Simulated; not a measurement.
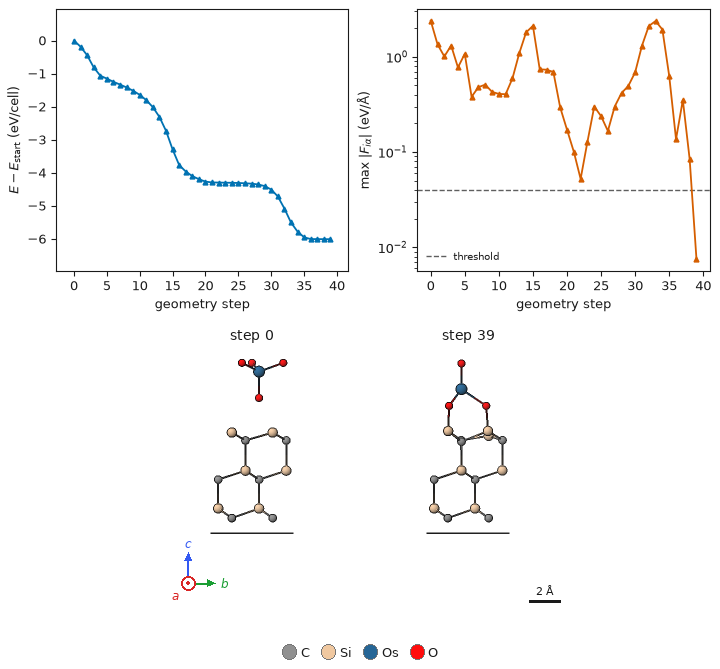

First and last geometry of a constrained relaxation of a slab of composition Si12OsC12O4 (cut from the F-43m phase), with the history of the run. The picture is a ball-and-stick view of the cell of the calculation, outlined in the plane, without the vacuum (origin shifted), seen along the a axis.

Case: 1 OsO4 a cell, donor, over a bridge C-Si site. The slab is the (1 1 1) face of SiC with OsO4 on it. 12 atoms are held fixed.

Level of theory: DFT PBE+D3(BJ), scalar-relativistic, plane waves, PAW.

Input
```yaml
crystal:
  lattice:
    - [6.1499993378, 0.0, 0.0]
    - [-3.0749996689, 5.3260556598, 0.0]
    - [0.0, 0.0, 25.942435111]
  atoms:
    - { symbol: C, position: [0.5, 0.0, 0.3083750606] }
    - { symbol: C, position: [0.5, 0.5, 0.3083750606] }
    - { symbol: C, position: [0.0, 0.0, 0.3083750606] }
    - { symbol: C, position: [0.0, 0.5, 0.3083750606] }
    - { symbol: Si, position: [0.1666666667, 0.8333333333, 0.3325702326] }
    - { symbol: Si, position: [0.1666666667, 0.3333333333, 0.3325702326] }
    - { symbol: Si, position: [0.6666666667, 0.8333333333, 0.3325702326] }
    - { symbol: Si, position: [0.6666666667, 0.3333333333, 0.3325702326] }
    - { symbol: C, position: [0.6666666667, 0.8333333333, 0.4051557485] }
    - { symbol: C, position: [0.6666666667, 0.3333333333, 0.4051557485] }
    - { symbol: C, position: [0.1666666667, 0.8333333333, 0.4051557485] }
    - { symbol: C, position: [0.1666666667, 0.3333333333, 0.4051557485] }
    - { symbol: Si, position: [0.3333333333, 0.6666666667, 0.4275937084] }
    - { symbol: Si, position: [0.3333333333, 0.1666666667, 0.4275937084] }
    - { symbol: Si, position: [0.8333333333, 0.6666666667, 0.4275937084] }
    - { symbol: Si, position: [0.8333333333, 0.1666666667, 0.4275937084] }
    - { symbol: C, position: [0.8333333333, 0.6666666667, 0.5034300788] }
    - { symbol: C, position: [0.8333333333, 0.1666666667, 0.5034300788] }
    - { symbol: C, position: [0.3333333333, 0.6666666667, 0.5034300788] }
    - { symbol: C, position: [0.3333333333, 0.1666666667, 0.5034300788] }
    - { symbol: Si, position: [0.5, 0.5, 0.5233924339] }
    - { symbol: Si, position: [0.5, 0.0, 0.5233924339] }
    - { symbol: Si, position: [0.0, 0.5, 0.5233924339] }
    - { symbol: Si, position: [0.0, 0.0, 0.5233924339] }
    - { symbol: Os, position: [0.9166666667, 0.8333333333, 0.6764235578] }
    - { symbol: O, position: [0.6205195233, 0.7464902849, 0.6985224855] }
    - { symbol: O, position: [0.9166666667, 0.8333333333, 0.6101229197] }
    - { symbol: O, position: [1.003501959, 0.6240295241, 0.6985224855] }
    - { symbol: O, position: [1.1259785177, 1.1294801911, 0.6985224855] }
basis:
  ecutwfc: 420
kpoints:
  mp_grid: { grid: [3, 3, 1] }
hamiltonian:
  xc: pbe
  dispersion: d3bj
scf:
  occupations: { method: gaussian, width: 0.05 }
output:
  forces: true
  eigenvalues: true
  write_density: true
  write_potential: true
  elf: true
  volumetric_format: npy
relax:
  adjacent_minimum: "off"
  f_tol: 0.04
  max_steps: 100
  constraints: [{ sites: [0, 1, 2, 3, 4, 5, 6, 7, 8, 9, 10, 11] }]
efield:
  axis: 3
  dipole_correction: true
  ramp_width: 0.04
```

Run as
```bash
dft run input.yaml --threads 2 --pin off --max-ram 5120MiB --backend cpu --events-out ev --progress --plain --runs-dir out
```

What do the curves and the structures tell?

It converged. The atom that moves furthest is O26 (3.07 Å at 24° to the normal (−c side)). By element the largest moves are O 3.07 Å, Os 1.45 Å, Si 0.21 Å, C 0.08 Å. The cell doesn't change. Near-neighbour distances that change, for instance: Si21–O26 4.729 → 1.647 Å, Si23–O28 4.605 → 1.647 Å, Si24–O27 2.419 → 1.647 Å, Os25–O26 1.720 → 1.946 Å. New near contacts form: Si21–O26 (4.73 → 1.65 Å), Si23–O28 (4.61 → 1.65 Å), Si24–O27 (2.42 → 1.65 Å). Among the angles between lasting bonds that change: O26–Os25–O27 109.5° → 91.9°, O26–Os25–O29 109.5° → 123.9°, Si13–C19–Si22 106.3° → 98.5°. Over 39 geometry steps the energy falls by 6.010 eV per cell of the calculation. Largest force component left free by the constraints: 2.4 eV/Å at the start, 0.0075 eV/Å at the end. The run may lie on a higher electronic state than the lowest, so the end point isn't shown to be the ground-state structure.

Limits of the set-up: the periodic images lie only 6.1 Å apart, so the values are limited by the cell's size.

Time and hardware: the PBE+D3(BJ) relaxation behind this (29 atoms in its input) took 29 min of wall time on 2 threads of Arm Neoverse V1, with a peak memory of 1.6 GiB. The host was shared with other jobs. The program was a development build.
